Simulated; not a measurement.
System: BiPO4, space group P2_1/m, close to Cmcm, 12 atoms in the cell.

```
Bi P O
1.0
     4.71744    0.00000    0.00000
     0.00000    7.16707    0.00000
    -0.44416    0.00000    4.70068
Bi P O
2 2 8
Direct
  0.13366 0.75000 0.13618
  0.86634 0.25000 0.86382
  0.65435 0.75000 0.65834
  0.34565 0.25000 0.34166
  0.33445 0.75000 0.69081
  0.66555 0.25000 0.30919
  0.31299 0.25000 0.66111
  0.19261 0.08206 0.18850
  0.80739 0.58206 0.81150
  0.80739 0.91794 0.81150
  0.68701 0.75000 0.33889
  0.19261 0.41794 0.18850
```

Method: PBEsol, all-electron LAPW, no spin polarisation, no spin-orbit coupling, 6×4×6 k mesh, Fermi-Dirac smearing of 0.05 eV.

What will the band structure and density of states look like? The path is Γ–Y–H–C–E–M1–A–X.

A wide-gap semiconductor or insulator. The gap along this path is 3.77 eV and indirect, from the valence-band top at A to the conduction-band bottom at Y; the smallest direct gap is 4.08 eV, between A and X. At X the lowest conduction band lies only 0.01 eV higher. Two bands meet at the valence-band top at A: it is doubly degenerate (spin aside). The top valence band spans 0.9 eV and the lowest conduction band 1.2 eV. The direct gaps are 5.06 eV at E, 5.12 eV at C and 4.09 eV at Y.

Spin-orbit coupling is left out, which matters for Bi. The cell comes from a database of computed structures, and whether it is the stable form of this composition wasn't checked. In reduced coordinates of the cell that was run, Y is (0, 0, 0.5), H is (−0.457, 0, 0.543), C is (−0.5, 0, 0.5), E is (−0.5, 0.5, 0.5), M1 is (−0.543, 0.5, 0.457), A is (−0.5, 0.5, 0) and X is (−0.5, 0, 0).

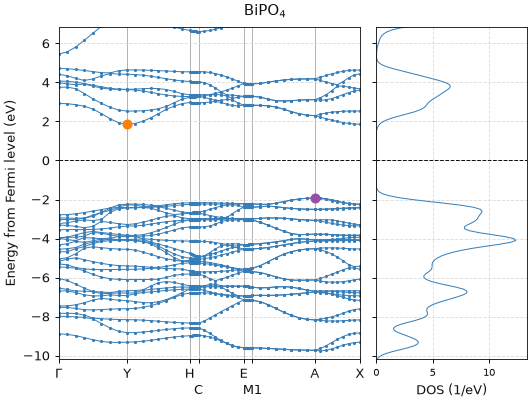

Band structure and density of states. Energies are counted from the Fermi level. The path runs straight from each named point to the next. The DOS curve is built from the levels of the k mesh with Gaussians 0.55 eV wide, which also blur the band edges; ripples of that width can come from the mesh.

Time and hardware: the PBEsol band structure behind this (12 atoms in its input) took 8.3 min of wall time on 8 threads of Intel Xeon at 2.5 GHz (Skylake/Cascade Lake), with a peak memory of 4 GiB. Launch command: `dft run input.yaml --threads 8 --pin off --max-ram 24576MiB --backend cpu --events-out ev --progress --plain --runs-dir out`. The host was shared, and the program was a development build.
